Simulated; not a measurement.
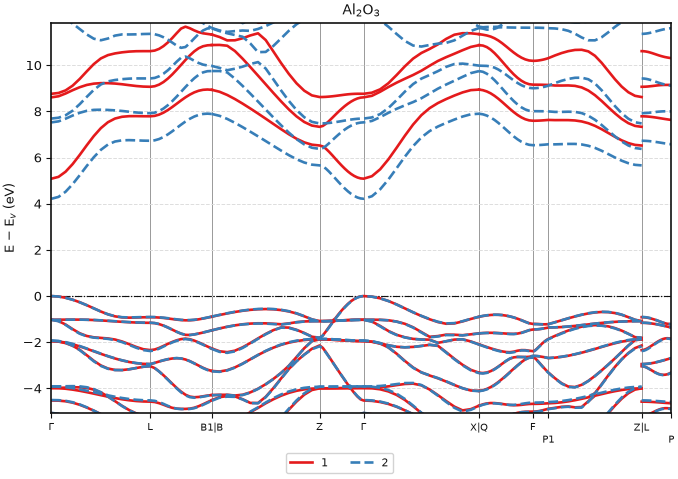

Band structures of Al₂O₃, space group R3m (No. 160), 5 atoms in the primitive cell (a = 3.002 Å, c = 17.300 Å (hexagonal axes)), by two methods on the same cell. Each is counted from its own valence-band top.

**Which curve is which? The methods: LDA, r2SCAN.**

1 is r2SCAN; 2 is LDA. r2SCAN gives a gap of 5.09 eV along the path and LDA gives a gap of 4.22 eV along the path.

Settings. r2SCAN: built-in PAW, no spin polarisation, no spin-orbit coupling, 10×10×10 k mesh, 500 eV cutoff, Fermi-Dirac smearing of 0.05 eV. LDA: built-in PAW, no spin polarisation, no spin-orbit coupling, 10×10×10 k mesh, 420 eV cutoff, Fermi-Dirac smearing of 0.05 eV.

In reduced coordinates of the cell that was run, L is (0.5, 0, 0), B1 is (0.5, 0.182, −0.182), B is (0.818, 0.5, 0.182), Z is (0.5, 0.5, 0.5), X is (0.341, 0, −0.341), Q is (0.659, 0.341, 0), F is (0.5, 0.5, 0), P1 is (0.659, 0.659, 0.182) and P is (0.818, 0.341, 0.341). Bands are joined in order of energy. The cell is at 1 GPa in r2SCAN and −4 GPa in LDA. The PAW data sets were made with another functional. LDA, GGA and most meta-GGA functionals understate gaps. The usual form of Al2O3 is corundum.

Wall-clock times with 5 atoms in the input: LDA band structure, 13 s; r2SCAN band structure, 20 s. They ran on one thread of Intel Xeon at 2.3 GHz. The times give a sense of scale, and aren't a controlled comparison. The hosts were shared, so the times are rough. The program was a development build.
